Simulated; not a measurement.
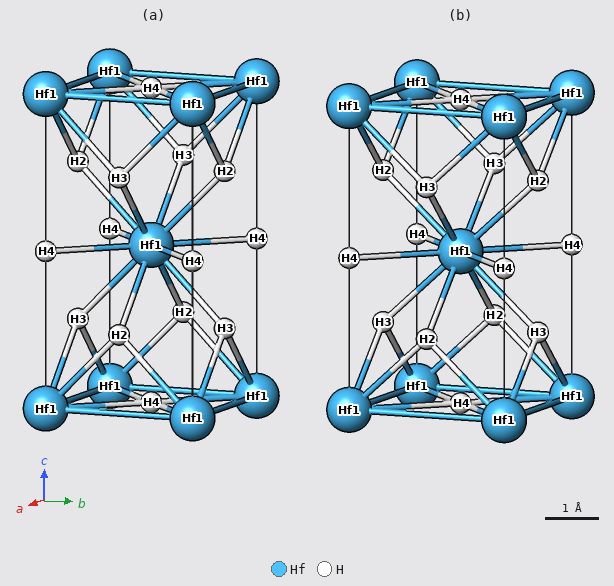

Left: a symmetric starting cell of HfH3. Right: the same structure after one change, at the same scale. A ball-and-stick model of the conventional cell (2 times the calculation's cell), seen slightly off an axis. Lengths and directions refer to the drawn axes.

All numbers below come from DFT PBEsol, scalar-relativistic, plane waves, PAW. Settings: plane-wave cutoff 420 eV; k-point mesh 20 × 20 × 20; occupations gaussian; smearing width 0.1 eV; no spin polarisation.

### Which change leads from the left to the right?

The cell is strained by −3.5 % along c and +5.5 % across it (volume +7.5 %), the atoms keeping their fractional coordinates. No relaxation follows. The starting cell wasn't computed here and needn't be at equilibrium, so the pressure needn't be due to the change alone.

### How do the computed properties respond?

The pressure is −14.4 GPa (not all of it need come from the change, since the unchanged cell can be under pressure at this level too). The principal stresses (compression positive) are −7.1 GPa along c and −18.1 GPa across it. All forces vanish by symmetry. Among the bonded contacts that change: Hf–Hf 3.053 → 3.222 Å, H–Hf 2.154 → 2.177 to 2.278 Å. The space group stays I4/mmm (No. 139).

Run time: the PBEsol single point behind this (4 atoms in its input) needed 7.2 s (wall time) on one thread (processor not recorded). The program was a development build.
